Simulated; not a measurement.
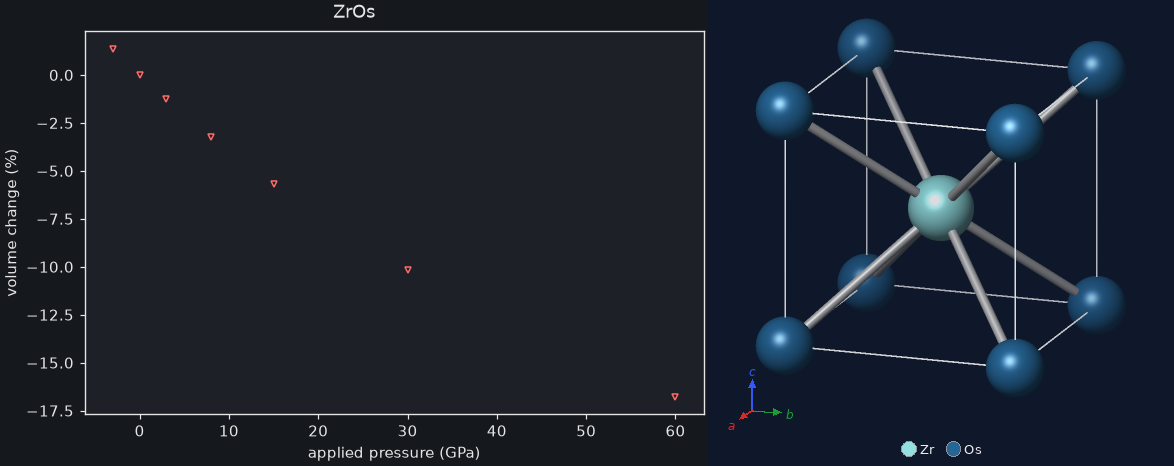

Plotted: volume change against applied pressure for ZrOs, space group Pm-3m (No. 221). The conventional cell is drawn beside the plot.

Starting cell:
```
CELL_PARAMETERS angstrom
3.24730 0.00000 0.00000
0.00000 3.24730 0.00000
0.00000 0.00000 3.24730
ATOMIC_POSITIONS crystal
Zr 0.50000 0.50000 0.50000
Os 0.00000 0.00000 0.00000
```

Calculation: volume, enthalpy and cell of a crystal along a series of hydrostatic pressures at zero temperature, keeping its symmetry; changes are against the given cell; the k mesh follows the cell and the gap; plane waves with PAW datasets, Γ-centred k mesh; energies extrapolated to zero smearing. Level: PBEsol, no spin polarisation.

wave cutoff 420 eV; occupations Gaussian; k mesh at zero pressure 14×14×14; smearing width at zero pressure 0.1 eV.

From this curve and the settings, what does the calculation give for the change of a and enthalpy change at the same points?

The change of a falls from 0.45 % at applied pressure −3 GPa to −5.93 % at 60 GPa. The enthalpy change rises from −0.32 eV/atom at applied pressure −3 GPa to 5.80 eV/atom at 60 GPa.

```csv
applied pressure (GPa),change of a (%),enthalpy change (eV/atom)
-3,0.45,-0.32
0,0.00,0.00
3,-0.43,0.32
8,-1.09,0.84
15,-1.94,1.56
30,-3.51,3.03
60,-5.93,5.80
```

Run times: 7 timed runs behind this (inputs of 2 atoms) took 14 to 23 s of wall time each (median 16 s), on one thread of Arm Neoverse V1 or Arm Neoverse V2. Among them: PBEsol cell relaxation, 22 s. Launch command: `dft run input.yaml --threads 1 --pin off --max-ram 2560MiB --backend cpu --events-out ev --progress --plain --runs-dir out`. The hosts were shared with other jobs. The program was a development build.
